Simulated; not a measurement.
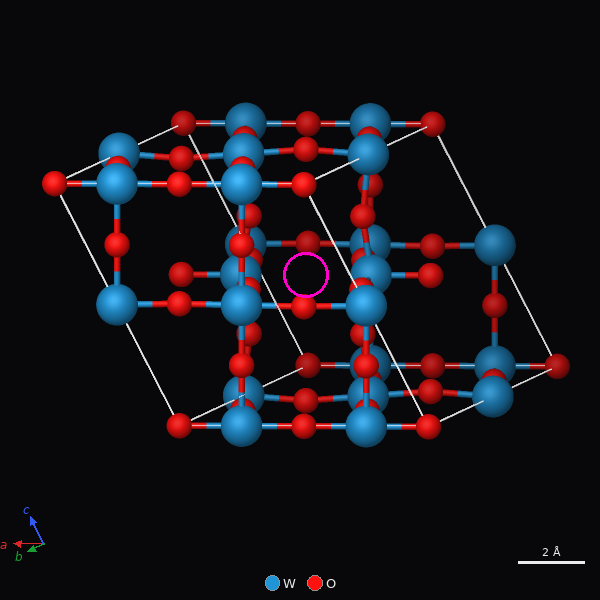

Ball-and-stick drawing of the structure, looking from a general direction. The edges of the supercell are marked. The host is WO3, in a cell of 32 sites, and the cell is neutral. A ring marks the defect's site.

Which defect is modelled here, and what are its neighbours?

An oxygen vacancy. Around the empty site lie two W at about 2.0 Å.

The atoms were relaxed in the host's cell with DFT PBE, scalar-relativistic, plane waves, PAW.

Time and hardware: the PBE relaxation behind this (31 atoms in its input) took 50 s of wall time on 4 threads of Arm Neoverse V2, with a peak memory of 1.5 GiB. The machine was shared, and the program was a development build.
